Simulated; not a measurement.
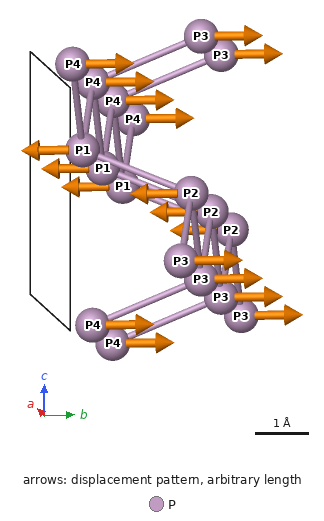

The lowest optical mode of solid P, space group Pmna (No. 53), at the zone centre. Displacements are drawn as orange arrows; their common scale and sign are arbitrary. The picture is a ball-and-stick view of the 2 × 1 repeat of the cell, outlined in the plane, without the vacuum, seen from a free direction.

These are results of an electronic-structure code, DFT PBEsol, scalar-relativistic, plane waves, PAW, not measurements. Set-up: plane-wave cutoff 420 eV; k-point mesh 8 × 1 × 6; occupations gaussian; smearing width 0.05 eV; no spin polarisation.

Frequencies are those without the non-analytic (LO–TO) term.

**Is this crystal at a minimum with respect to the drawn distortion?**

Yes: this softest mode has a real frequency, and so have all others here. That speaks for this wave vector alone: the rest of the zone isn't judged here. This is the B₁u mode at 3.81 THz, the lowest optical level, infrared-active by symmetry. All motion is along b of the drawn cell; atoms of one kind move against one another, with no net shift of their sublattice; the P–P bond lengths don't change to first order, so for these it is a bending, tilting or sliding motion.

Limits of the set-up: without a dispersion correction the spacing of layers or molecules that only dispersion holds together is unreliable.

Run time: the PBEsol phonon run behind this took 18 s of wall time on 2 threads of Intel Xeon 6975P-C (Granite Rapids), with a peak memory of 0.71 GiB. Command: `dft run input.yaml --threads 2 --pin off --max-ram 5120MiB --backend cpu --events-out ev --progress --plain --runs-dir out`. The host was shared, and the program was a development build.
